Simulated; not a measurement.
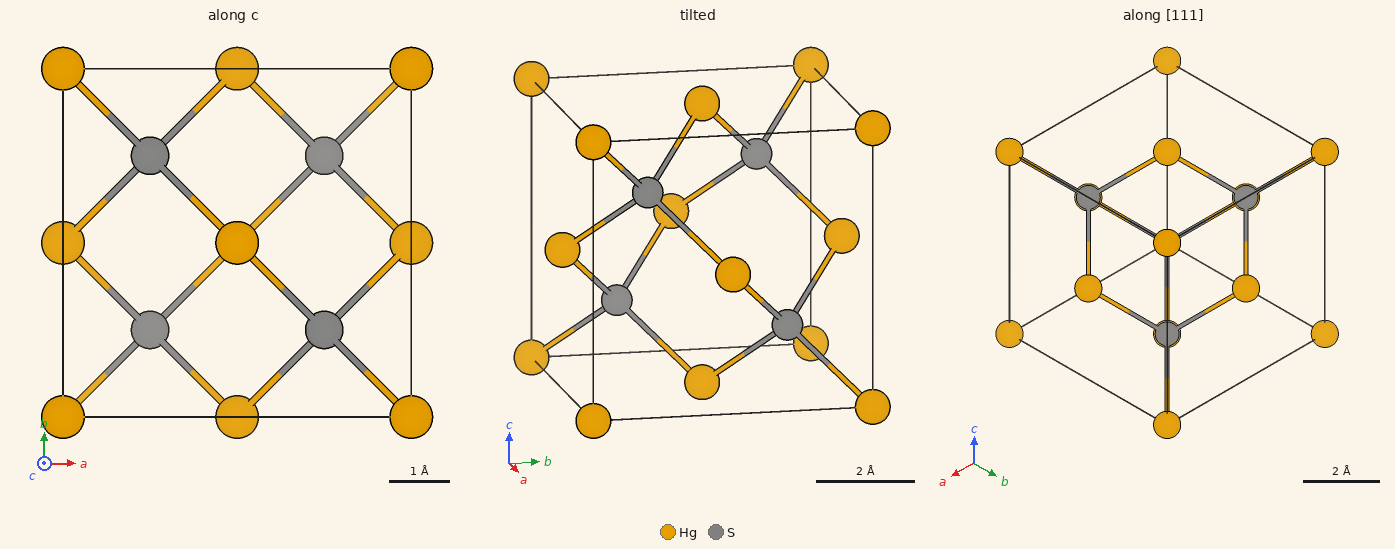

Drawn in the ball-and-stick manner and seen along the c axis, slightly off an axis and along [111]. Lines trace the edges of the conventional unit cell.

Question: Which compound is drawn?

Answer: HgS. The cell holds 4 Hg, 4 S, counting shared atoms by their share.

Question: State the lattice type.

Answer: Face-centred cubic.

Question: Which prototype does it follow?

Answer: Zinc blende (sphalerite type).

Question: What is the coordination of S?

Answer: Four Hg in a tetrahedral arrangement at about 2.5 Å.

It goes back to a structure based on an entry of the Crystallography Open Database. Earlier steps of the study may have refined or changed the cell and positions. A calculation with the program used it as input.

Cost: a run of the PBEsol single point behind this (2 atoms in its input) took 3.7 s on 2 threads of AMD EPYC 9R14 (Zen 4), with a peak memory of 0.55 GiB. The host was shared with other jobs. The program was a development build.
